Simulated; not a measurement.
Take the following structure.

```
CELL_PARAMETERS angstrom
5.71500 0.00000 0.00000
0.00000 5.71500 0.00000
0.00000 0.00000 5.71500
ATOMIC_POSITIONS crystal
S 0.50000 0.00000 0.00000
Nd 0.00000 0.00000 0.00000
S 0.50000 0.50000 0.50000
Nd 0.00000 0.50000 0.50000
S 0.00000 0.00000 0.50000
Nd 0.50000 0.00000 0.50000
S 0.00000 0.50000 0.00000
Nd 0.50000 0.50000 0.00000
```

Question: Summarise the structure in words.

Answer: The structure is one of NdS. The structure has Fm-3m (No. 225) symmetry and a face-centred cubic lattice. The structure is of the kind named rock salt (NaCl type). Counting shared atoms by their share gives 4 Nd, 4 S, or 8 atoms. The neighbours of S are six Nd in an octahedral arrangement at 2.86 Å. Around each Nd lie six S in an octahedral arrangement at 2.86 Å. The bonds build a three-dimensional framework.

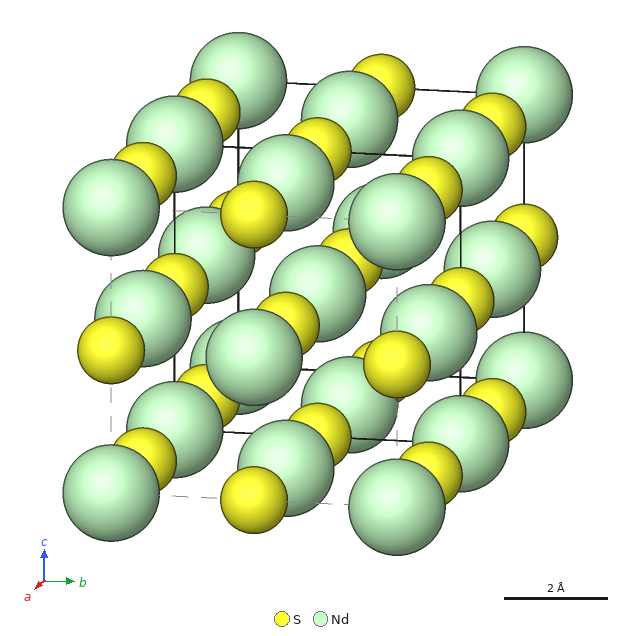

The crystal in a spheres-only representation, seen slightly off an axis. The solid box is one conventional unit cell, and 2×1×1 cells are shown. Colours: neodymium light green, sulfur yellow.

The model was built from a structure as deposited in the Crystallography Open Database. Earlier steps of the study may have refined or changed the cell and positions. The program was used for an electronic-structure calculation on it.

The run behind this (2 atoms in its input) needed 2.2 s (wall time) on 2 threads of Arm Neoverse V2. Command: `dft run input.yaml --threads 2 --pin off --max-ram 5120MiB --backend cpu --events-out ev --progress --plain --runs-dir out`. The host was shared, so the time is rough. The program was a development build.
